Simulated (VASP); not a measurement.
```yaml
crystal:
  lattice:
    - [7.45293, 0.00000, 0.00000]
    - [0.00000, 7.45293, 0.00000]
    - [0.00000, 0.00000, 7.45293]
  atoms:
    - { symbol: K, position: [0.25000, 0.25000, 0.25000] }
    - { symbol: K, position: [0.75000, 0.75000, 0.25000] }
    - { symbol: K, position: [0.75000, 0.25000, 0.75000] }
    - { symbol: K, position: [0.25000, 0.75000, 0.75000] }
    - { symbol: K, position: [0.75000, 0.25000, 0.25000] }
    - { symbol: K, position: [0.25000, 0.75000, 0.25000] }
    - { symbol: K, position: [0.25000, 0.25000, 0.75000] }
    - { symbol: K, position: [0.75000, 0.75000, 0.75000] }
    - { symbol: Se, position: [0.00000, 0.00000, 0.00000] }
    - { symbol: Se, position: [0.50000, 0.50000, 0.00000] }
    - { symbol: Se, position: [0.50000, 0.00000, 0.50000] }
    - { symbol: Se, position: [0.00000, 0.50000, 0.50000] }
```

Space group Fm-3m.

Level of theory: Kohn-Sham DFT of a periodic cell, LDA, VASP PAW LDA potentials, recommended in VASP.

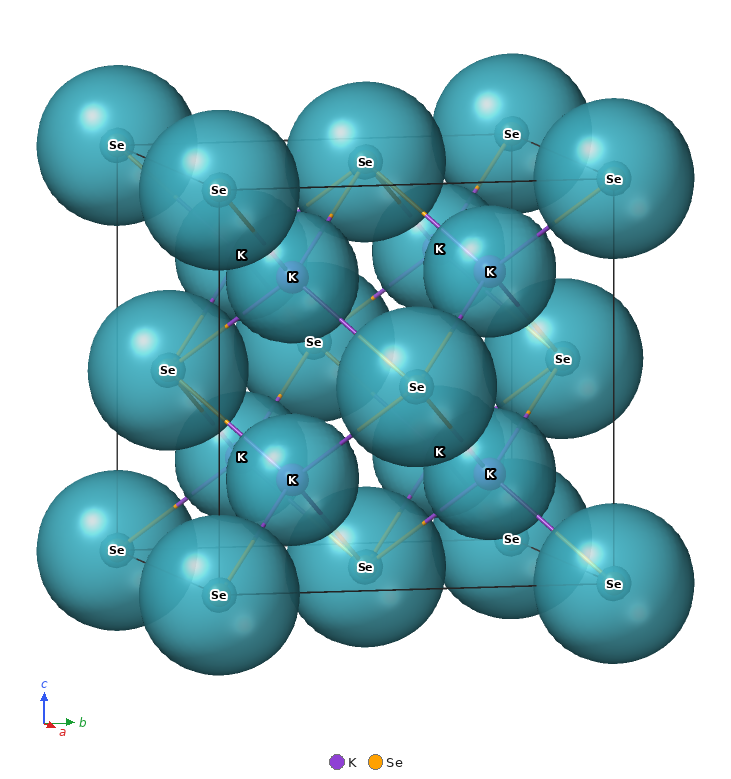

K2Se. Isosurface of the valence electron density at 0.15 e/Å³ (cyan), seen slightly off an axis. Sticks mark near contacts.

In a PAW calculation such maps are meaningful between the atoms, not at the nuclei.

> Which contacts does the surface bridge?

At this value the density breaks into separate islands; it holds about 85 % of the electrons treated as valence. It bridges none of the near contacts. It is pinched off along the shortest K–Se (3.23 Å) contacts. On the grid the lowest density along these lines, outside the cores, is 0.1 e/Å³ (K–Se, 3.23 Å).

Time and hardware: the LDA single point behind this (3 atoms in its input) took 34 s (wall time) on one MPI rank of Intel Xeon Platinum 8488C (Sapphire Rapids). Launch command: `mpirun -np 1 vasp_std > vasp.out`. The host was shared with other jobs.
